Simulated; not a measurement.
# Cu2S (Fm-3m): convergence with n extra bands

Aim: find how far n extra bands must go before the results for Cu2S settle, at PBEsol. This setting moves, with any that are tied to it; all else stays.

Everything below comes from runs of the program. Logs are shortened: lines on timing, memory, paths and dates and some standing lists are left out, and cuts for length are marked.

**1. Starting point**

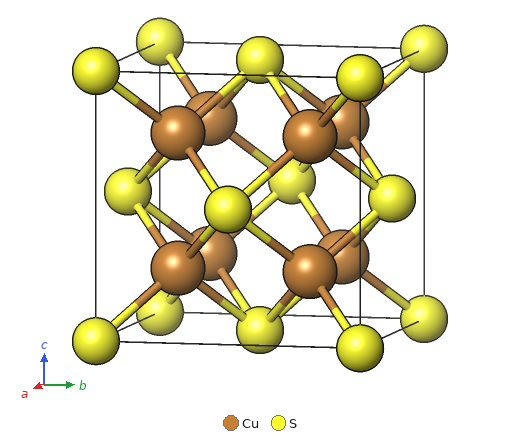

The structure, seen slightly off an axis (copper orange, sulfur yellow).

The cell comes from a database or a generator and needn't be the stable form of this composition.

**2. With n extra bands 1**

input.yaml

```yaml
crystal:
  lattice:
    - [0.0, 2.776478, 2.776478]
    - [2.776478, 0.0, 2.776478]
    - [2.776478, 2.776478, 0.0]
  atoms:
    - { symbol: Cu, position: [0.25, 0.25, 0.25] }
    - { symbol: Cu, position: [0.75, 0.75, 0.75] }
    - { symbol: S, position: [0.0, 0.0, 0.0] }
hamiltonian:
  xc: pbesol
  pseudopotentials: { kind: paw }
kpoints:
  mp_grid: { grid: [7, 7, 7] }
scf:
  occupations: { method: gaussian, width: 0.05 }
  n_extra_bands: 1
output:
  forces: true
  stress: true
  eigenvalues: true
```

Potentials or basis: built-in PAW.

Run with:

```console
$ dft run input.yaml --threads 2 --pin off --max-ram 5632MiB --backend cpu --events-out ev --progress --plain --runs-dir out
```

Wall time 1.1 s (2 threads of Arm Neoverse V1, shared host); peak memory 0.3 GiB.

What came out:

| Quantity | Value |
| --- | --- |
| Free energy | -14062.6465 eV |
| Pressure | -4.7 GPa |
| Band gap on the k mesh | none (metal or under the smearing width) |

**3. With n extra bands 2**

input.yaml: that of step 2 with these lines changed.

```diff
@@ -16,3 +16,3 @@
   occupations: { method: gaussian, width: 0.05 }
-  n_extra_bands: 1
+  n_extra_bands: 2
 output:
```

Potentials or basis: built-in PAW.

Run with:

```console
$ dft run input.yaml --threads 2 --pin off --max-ram 5632MiB --backend cpu --events-out ev --progress --plain --runs-dir out
```

Wall time 0.96 s (2 threads of Arm Neoverse V1, shared host); peak memory 0.3 GiB.

Results:

- Free energy: -14062.6465 eV
- Pressure: -4.7 GPa
- Band gap on the k mesh: none (metal or under the smearing width)

**4. With n extra bands 4**

input.yaml: that of step 3 with these lines changed.

```diff
@@ -16,3 +16,3 @@
   occupations: { method: gaussian, width: 0.05 }
-  n_extra_bands: 2
+  n_extra_bands: 4
 output:
```

Run with:

```console
$ dft run input.yaml --threads 2 --pin off --max-ram 5632MiB --backend cpu --events-out ev --progress --plain --runs-dir out
```

It took 0.99 s on 2 threads of Arm Neoverse V1, shared host; peak memory 0.3 GiB.

Results:

| Quantity | Value |
| --- | --- |
| Free energy | -14062.6465 eV |
| Pressure | -4.7 GPa |
| Band gap on the k mesh | none (metal or under the smearing width) |

**5. With n extra bands 8**

input.yaml: that of step 4 with these lines changed.

```diff
@@ -16,3 +16,3 @@
   occupations: { method: gaussian, width: 0.05 }
-  n_extra_bands: 4
+  n_extra_bands: 8
 output:
```

Run with:

```console
$ dft run input.yaml --threads 2 --pin off --max-ram 5632MiB --backend cpu --events-out ev --progress --plain --runs-dir out
```

It took 1.1 s on 2 threads of Arm Neoverse V1, shared host; peak memory 0.3 GiB.

Results (log left out):

| Quantity | Value |
| --- | --- |
| Free energy | -14062.6465 eV |
| Pressure | -4.7 GPa |
| Band gap on the k mesh | none (metal or under the smearing width) |

**6. With n extra bands 16**

input.yaml: that of step 5 with these lines changed.

```diff
@@ -16,3 +16,3 @@
   occupations: { method: gaussian, width: 0.05 }
-  n_extra_bands: 8
+  n_extra_bands: 16
 output:
```

Potentials or basis: built-in PAW.

Run with:

```console
$ dft run input.yaml --threads 2 --pin off --max-ram 5632MiB --backend cpu --events-out ev --progress --plain --runs-dir out
```

Run time: 1.2 s. Hardware: 2 threads of Arm Neoverse V1, shared host; peak memory 0.3 GiB.

It converged, with:

- Free energy: -14062.6465 eV
- Pressure: -4.7 GPa
- Band gap on the k mesh: none (metal or under the smearing width)

**7. With n extra bands 32**

input.yaml: that of step 6 with these lines changed.

```diff
@@ -16,3 +16,3 @@
   occupations: { method: gaussian, width: 0.05 }
-  n_extra_bands: 16
+  n_extra_bands: 32
 output:
```

Potentials or basis: built-in PAW.

Run with:

```console
$ dft run input.yaml --threads 2 --pin off --max-ram 5632MiB --backend cpu --events-out ev --progress --plain --runs-dir out
```

Output:

```text
Warning: RAYON_NUM_THREADS=2 ignored (pool sized by the plan → 2); use --threads N
scf.n_extra_bands = 32 over 22 filled bands (N_el = 44.0): the run solves 54 bands
Engine: dft, aarch64-unknown-linux-gnu
Pseudopotentials: kind: paw
Pseudopotential: Cu, paw, valence charge 19, recommended cutoff 420 eV (normal), Cu.paw
Pseudopotential: S, paw, valence charge 6, recommended cutoff 420 eV (normal), S.paw
Functional definition: PBEsol
  exchange = pbesol_x
  correlation = pbesol_c
Crystal: 3 atoms, lattice volume = 42.807 Å³
Basis set: ecut = 420 eV, 869 PW (Γ), exchange–correlation on 54×54×54 points (8 copies of the dense FFT grid, shifted against one another)
Bands: 54, of which v1, the nominal top of the filled ones, is band 22 counted from 1 (21 counted from 0)
Symmetry: 48 space group operations
Space group: Fm-3m (ITA 225), of the structure as read, at distance tolerance 3.5e-5 Å
k-points: 20 of 343
Non-local potential: Cu, projectors of the file, l = 0: 3, l = 1: 2, l = 2: 3, l = 3: 1
Non-local potential: S, projectors of the file, l = 0: 2, l = 1: 2, l = 2: 2
PAW form: soft (Blöchl's): semilocal exchange-correlation on the pseudo side does not see the compensation charge
PAW frozen core: Cu, regenerated for the run's functional, and the local potential with it (the file was generated under x = pbe(κ = 0.804, μ = 0.2195149727645171), c = pbe(β = 0.06672455060314922))
PAW frozen core: S, regenerated for the run's functional, and the local potential with it (the file was generated under x = pbe(κ = 0.804, μ = 0.2195149727645171), c = pbe(β = 0.06672455060314922))
PAW one-centre angular grid: Cu, 590 points (default); XC on 64 Gauss nodes
PAW one-centre angular grid: S, 110 points (default); XC on 64 Gauss nodes
Initial density: superposition of atomic densities (neutral atoms: chi_scale 0, normalization atom), corrected by the library's trained network
Initial wavefunctions: pseudopotential atomic-orbital guess
Functional: x = pbesol(κ = 0.804, μ = 0.12345679012345678), c = pbesol(β = 0.046)
SCF iter   1: F=—  HF=-14062.661195 eV  |F-HF|=—  |Δ(HF+E_count)|=         —  Δρ=1.34e-2  dr2=4.86e-2  ethr=1.77e-3  ⟨swp⟩=5.7  Hψ=4805  notcnv=0  defer=363
preconditioner: auto → none  [insulator: Δε(μ)=0.115 eV  Ē_g=26.088 eV  σ=0.050 eV  W_gap=0.66  n_scr=14 (ndim 8)  ℏωp=30.0 eV  f_vac=0.047  D(μ)=0.19/eV (n_scr^D=0)  ε∞_Penn≈2.3]
SCF iter   2: F=—  HF=-14062.658129 eV  |F-HF|=—  |Δ(HF+E_count)|=   3.07e-3  Δρ=1.30e-2  dr2=4.35e-2  ethr=1.11e-4  ⟨swp⟩=2.1  Hψ=1597  notcnv=0  defer=517
SCF iter   3: F=—  HF=-14062.647813 eV  |F-HF|=—  |Δ(HF+E_count)|=   1.03e-2  Δρ=5.23e-3  dr2=7.26e-3  ethr=9.89e-5  ⟨swp⟩=2.1  Hψ=929  notcnv=0  defer=517
SCF iter   4: F=—  HF=-14062.646524 eV  |F-HF|=—  |Δ(HF+E_count)|=   1.29e-3  Δρ=1.47e-3  dr2=4.95e-4  ethr=1.65e-5  ⟨swp⟩=1.1  Hψ=1212  notcnv=0  defer=516
SCF iter   5: F=—  HF=-14062.646503 eV  |F-HF|=—  |Δ(HF+E_count)|=   2.16e-5  Δρ=9.07e-5  dr2=2.05e-6  ethr=1.13e-6  ⟨swp⟩=2.0  Hψ=736  notcnv=0  defer=516
SCF iter   6: F=—  HF=-14062.646484 eV  |F-HF|=—  |Δ(HF+E_count)|=   1.88e-5  Δρ=6.62e-6  dr2=1.47e-8  ethr=2.27e-10  ⟨swp⟩=11.2  Hψ=6807  notcnv=0
SCF iter   7: F=-14062.646484 eV  HF=-14062.646484 eV  |F-HF|=1.06e-10  |Δ(HF+E_count)|=   1.87e-8  Δρ=9.86e-7  dr2=4.15e-10  ethr=3.33e-11  ⟨swp⟩=2.0  Hψ=2274  notcnv=0
SCF 1 converged in 7 iterations: F = -14062.646484 eV  dr2 = 4.15e-10
SCF converged after 7 iterations
Free energy (F): -14062.646484 eV
Harris-Foulkes:  -14062.646484 eV  (|F-HF|=1.06e-10)
Internal energy: -14062.646259 eV  (E = F + TS)
E sigma→0 (E₀):  -14062.646372 eV
Entropy (-TS):   -0.000225 eV (-0.075 meV/atom)
Fermi energy:    12.905381 eV
--- Per-component energies (eV) ---
  E_band       = -835.625020
  E_kinetic    = 708.920927
  E_local      = -9829.762760  (includes V_loc(G=0)·N_el)
  E_nonlocal   = 832.107418
  E_hartree    = 4352.377266
  E_xc         = -272.073413
  E_vxc        = -315.480883  (∫ρ·V_xc dr)
  E_paw        = -3854.407677  (= ΣΔE_a)
  E_vpaw       = -936.163521  (= ΣTr[D̂ρ^β])
  E_aug_tail   = 0.000453  (compensation charges beyond the density's cutoff)
  E_ewald      = -6000.282829
  E_core_change = 0.474354  (= ΣΔE_core)
  E_smearing   = -0.000225  (= −TS)
  E_closure    = -0.000000  (closes the sum)
  Σ components = -14062.646484   (vs F -14062.646484, Δ=0.00e0)
--- Forces (eV/Å), atoms counted from 1 ---
  atom   1  Cu     0.00000000     0.00000000     0.00000000
  atom   2  Cu     0.00000000     0.00000000     0.00000000
  atom   3  S     -0.00000000    -0.00000000    -0.00000000
  max |Σ_I F_I| component: 8.10e-18 eV/Å
--- Stress (GPa, compression-positive) ---
       -4.701687       0.000000       0.000000
        0.000000      -4.701687      -0.000000
       -0.000000      -0.000000      -4.701687
  P = ⅓ Tr σ = -4.7017 GPa (-47.017 kbar)
--- Band table (eV; the first three rows and the last of 20) ---
  k-point 0: bands = ["-99.3077", "-99.3035", "-56.8703", "-56.8703", "-56.8703", "-56.8522", "-56.8522", "-56.8522", "-2.5585", "7.1106", "7.1106", "7.1106", "9.0633", "9.0633", "10.5412", "10.5412", "10.5412", "11.0112", "11.0112", "11.8895", "12.8902", "12.8902", "12.8902", "16.1083", "16.1083", "16.1083", "21.6166", "22.6430", "22.6430", "23.5302", "23.5302", "23.5302", "27.1861", "34.5955", "34.5955", "34.5955", "36.0647", "36.0647", "36.0647", "38.0307", "38.0307", "39.8771", "39.8771", "39.8771", "48.5484", "48.5484", "50.7632", "50.7632", "50.7632", "51.2972", "52.0267", "52.0267", "52.0267", "54.3416"]
  k-point 1: bands = ["-99.3075", "-99.3037", "-56.8695", "-56.8694", "-56.8694", "-56.8531", "-56.8531", "-56.8531", "-2.4117", "6.7073", "7.1520", "7.1520", "9.1337", "9.1337", "10.4263", "10.4685", "10.4685", "10.8663", "10.8663", "11.6400", "12.7087", "12.7087", "13.0799", "16.0742", "16.6000", "16.6000", "21.4526", "21.4526", "22.2524", "23.6107", "25.4510", "25.4510", "28.7847", "31.7293", "32.4641", "32.4641", "36.1345", "36.1345", "37.9456", "37.9456", "38.1925", "40.1410", "41.9328", "41.9328", "46.9699", "46.9699", "47.2813", "49.4832", "49.4832", "50.8060", "50.8060", "51.0388", "51.1585", "52.4435"]
  k-point 2: bands = ["-99.3069", "-99.3043", "-56.8671", "-56.8669", "-56.8669", "-56.8558", "-56.8556", "-56.8556", "-2.0469", "5.8719", "7.2479", "7.2479", "9.3436", "9.3436", "10.1676", "10.2587", "10.2587", "10.5367", "10.5367", "10.9093", "12.4702", "12.4702", "13.3197", "17.0128", "17.2773", "17.2773", "21.2455", "21.2455", "21.6189", "26.6057", "27.7888", "27.7888", "28.1349", "29.5209", "29.5209", "32.0914", "36.1416", "36.1416", "38.5130", "38.5130", "39.0922", "40.8956", "40.9041", "40.9041", "43.4476", "46.7204", "46.7204", "47.4676", "47.9278", "47.9278", "47.9587", "49.6574", "49.6574", "51.4708"]
  k-point 19: bands = ["-99.3056", "-99.3055", "-56.8734", "-56.8720", "-56.8639", "-56.8589", "-56.8509", "-56.8495", "-1.3714", "5.7924", "6.1278", "7.3421", "9.2640", "9.5053", "9.5389", "10.0920", "10.1334", "10.2528", "10.3948", "10.4391", "11.2189", "11.2903", "15.7741", "17.2789", "17.8374", "18.4187", "21.8596", "22.0742", "24.6017", "25.3815", "27.1017", "28.4046", "28.5538", "30.8474", "31.8800", "33.1361", "33.4872", "35.3556", "36.4118", "37.2906", "37.9923", "38.4759", "39.8197", "40.5770", "42.9664", "43.6511", "43.8897", "45.0712", "45.9855", "47.3094", "48.5080", "48.9973", "50.3789", "51.0998"]
```

It took 1.5 s on 2 threads of Arm Neoverse V1, shared host; peak memory 0.31 GiB.

Results:

| Property | Result |
| --- | --- |
| Free energy | -14062.6465 eV |
| Pressure | -4.7 GPa |
| Band gap on the k mesh | none (metal or under the smearing width) |

**8. Summary**

| n extra bands | energy less the tightest run, at zero smearing (meV/atom) | SCF cycles | CPU time (s) | peak memory (GiB) |
| --- | --- | --- | --- | --- |
| 1 | 0.00 | 7 | 2 | 0.3 |
| 2 | 0.00 | 7 | 1.7 | 0.3 |
| 4 | 0.00 | 7 | 1.8 | 0.3 |
| 8 | 0.00 | 7 | 2 | 0.3 |
| 16 | 0.00 | 7 | 2.2 | 0.3 |
| 32 | 0.00 | 7 | 2.8 | 0.31 |

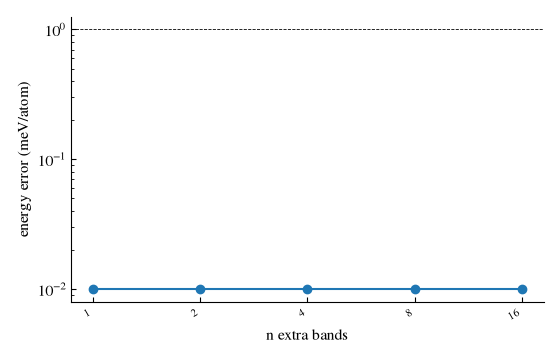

Size of the energy error against the tightest run, which is left out; errors under 0.01 meV/atom are drawn at 0.01, and the dashed line marks 1 meV/atom.

Against the tightest run, the energy stays within 1 meV/atom from 1 on. The tightest run that finished is the yardstick and may itself not be fully converged.

Caveats: the run has no spin polarisation, which matters if the crystal is magnetic.
